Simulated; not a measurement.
# Calculations on HfSiSe

### Relaxation

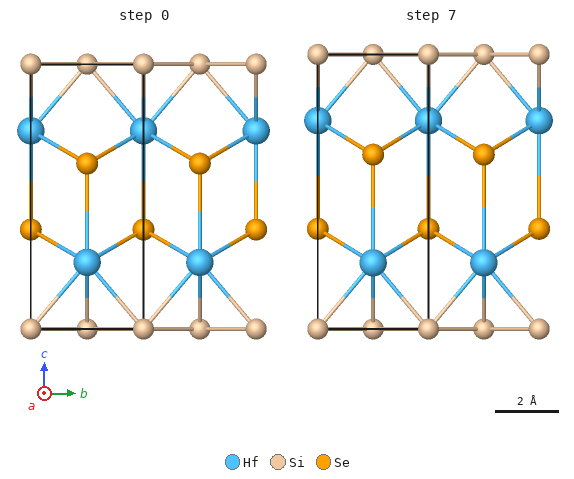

The structure of solid HfSiSe (set up in P4/nmm) before (left) and after (right) a relaxation, at one scale.

Style: ball-and-stick. Shown: the cell of the calculation, repeated 1 × 2 × 1 with one cell outlined, along the a axis.

Case: volume × 1.06, shape and atoms relaxed.

Theory: DFT PBEsol, scalar-relativistic, plane waves, PAW. Settings: plane-wave cutoff 420 eV; k-point mesh 10 × 10 × 4; occupations gaussian; smearing width 0.1 eV; no spin polarisation; cell relaxed at fixed volume; force threshold 0.01 eV/Å; at most 30 steps.

> Summarise the run.

After 5 accepted moves (7 points after the start) the energy has fallen by 4.4 meV per atom. The largest force component goes from 0.12 to 0.0076 eV/Å. Pressure: −6.24 GPa at the start and −3.45 GPa at the end. The line search rejected the trial step at point 1 of the run, counted from 0. The SCF was repeated once at an unchanged geometry on a basis and grid sized afresh for the cell, which shifted the energy by less than 0.05 meV per atom at most. The largest moves relative to the cell, 0.095 Å, are those of Se atoms. By element the largest moves are Se 0.095 Å, Hf 0.093 Å. Si stays in place. The drawn cell changes at constant volume: a = b 3.625 → 3.560 Å (−1.8 %), c 8.521 → 8.832 Å (+3.6 %). Some distances before and after: Hf–Se 3.176 → 3.480 Å, Si–Si 2.563 → 2.517 Å, Hf–Si 2.808 → 2.776 Å, Hf–Se 2.772 → 2.744 Å. Bond angles that change, for instance: Hf–Se–Hf 135.3° → 133.1°. The space group stays P4/nmm (No. 129). Cost: 120 s on 1 thread of Intel(R) Xeon(R) 6975P-C (Granite Rapids), on a shared host, peak memory 0.64 GiB.

### Relaxation

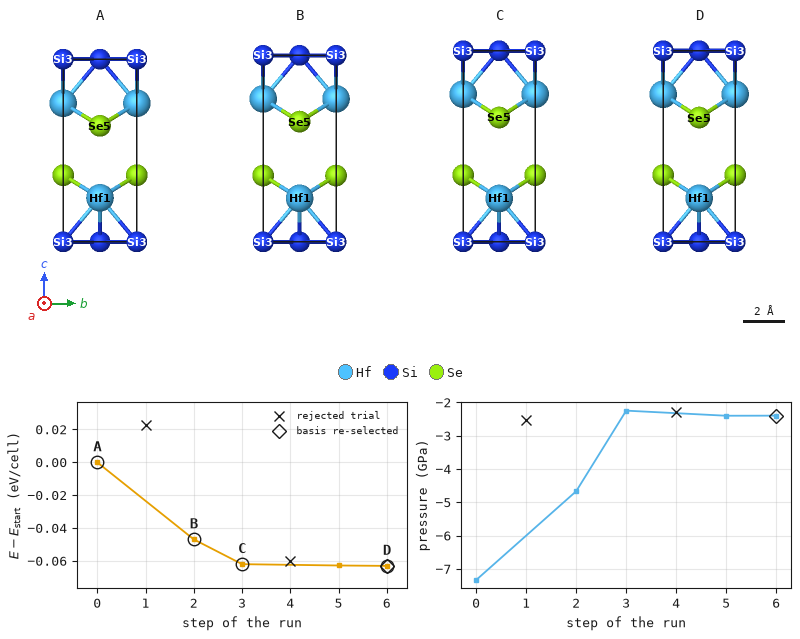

Frames of a relaxation of a crystal of HfSiSe (set up in P4/nmm), marked on the history of the run. Style: ball-and-stick. Shown: the cell of the calculation, along the a axis.

Case: volume × 1.10, shape and atoms relaxed.

The calculation used DFT PBEsol, scalar-relativistic, plane waves, PAW. Settings: plane-wave cutoff 420 eV; k-point mesh 10 × 10 × 4; occupations gaussian; smearing width 0.1 eV; no spin polarisation; cell relaxed at fixed volume; force threshold 0.01 eV/Å; at most 30 steps.

What happens along the run?

Answer. The largest moves relative to the cell, 0.14 Å, are those of Se atoms. Largest moves by element: Se 0.14 Å, Hf 0.12 Å. Si stays in place. The drawn cell changes at constant volume: a = b 3.604 → 3.524 Å (−2.2 %), c 8.942 → 9.355 Å (+4.6 %). Among the contacts that change: Si–Si 2.549 → 2.492 Å, Hf–Si 2.810 → 2.765 Å, Hf–Se 2.778 → 2.739 Å. Bond angles that change, for instance: Hf–Se–Hf 133.1° → 130.9°. The space group stays P4/nmm (No. 129). After 3 accepted moves (6 points after the start) the energy has fallen by 63.0 meV per cell of the calculation. Largest force component: 0.19 eV/Å at the start, 0.0069 eV/Å at the end. Pressure: −7.33 GPa at the start and −2.40 GPa at the end. The line search rejected the trial steps at points 1, 4 of the run, counted from 0. At 1 point the geometry stayed and the basis and grid were re-selected for the new cell (energy shift of 0.2 meV per cell of the calculation at most each time). Energy changes below include the shifts from bases selected anew. From step 0 to 2: Se atoms move most (0.09 Å), energy −46.9 meV per cell of the calculation. From step 2 to 3: Hf and Se atoms move most (0.06 Å), energy −15.1 meV per cell of the calculation. From step 3 to 6: energy −1.0 meV per cell of the calculation.

```tsv
step	E − E(0), meV/atom	largest force component, eV/Å	pressure, GPa	note
0	0.00	0.1865	-7.33	
1	3.81	0.4223	-2.53	rejected
2	-7.81	0.0286	-4.66	
3	-10.32	0.1129	-2.24	
4	-9.97	0.1979	-2.29	rejected
5	-10.46	0.0072	-2.40	
6	-10.50	0.0069	-2.40	same geometry, new basis
```

Limits of the set-up: without a dispersion correction the spacing of layers or molecules that only dispersion holds together is unreliable.

### A change

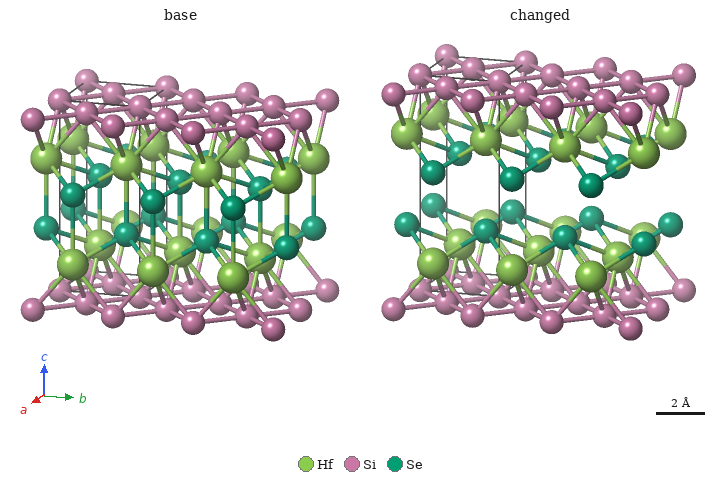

Left: solid HfSiSe (set up in P4/nmm). Right: the same structure after one change, at the same scale. Style: ball-and-stick. Shown: the cell of the calculation, repeated 2 × 3 × 1 with one cell outlined, slightly off an axis.

Theory: DFT PBEsol, scalar-relativistic, plane waves, PAW. Set-up: plane-wave cutoff 420 eV; k-point mesh 10 × 10 × 4; occupations gaussian; smearing width 0.1 eV; no spin polarisation.

Which change leads from the left to the right?

The volume is changed by +10.0 %. The cell's shape and the atoms are relaxed at that volume.

What does the change do?

Cell: a = b 3.573 → 3.524 Å (−1.4 %), c 8.274 → 9.355 Å (+13.1 %). Volume +10.0 %. The largest moves relative to the cell, 0.28 Å, are those of Se atoms. Largest moves by element: Se 0.28 Å, Hf 0.26 Å. Si stays in place. Near-neighbour distances before and after: Hf–Se 3.025 → 3.954 Å, Si–Si 2.526 → 2.492 Å, Hf–Se 2.726 → 2.739 Å. Contacts break: Hf–Se (3.03 → 3.95 Å). The space group stays P4/nmm (No. 129). Energy change: +29.9 meV per atom. Pressure: 0.0 GPa before, −2.4 GPa after.
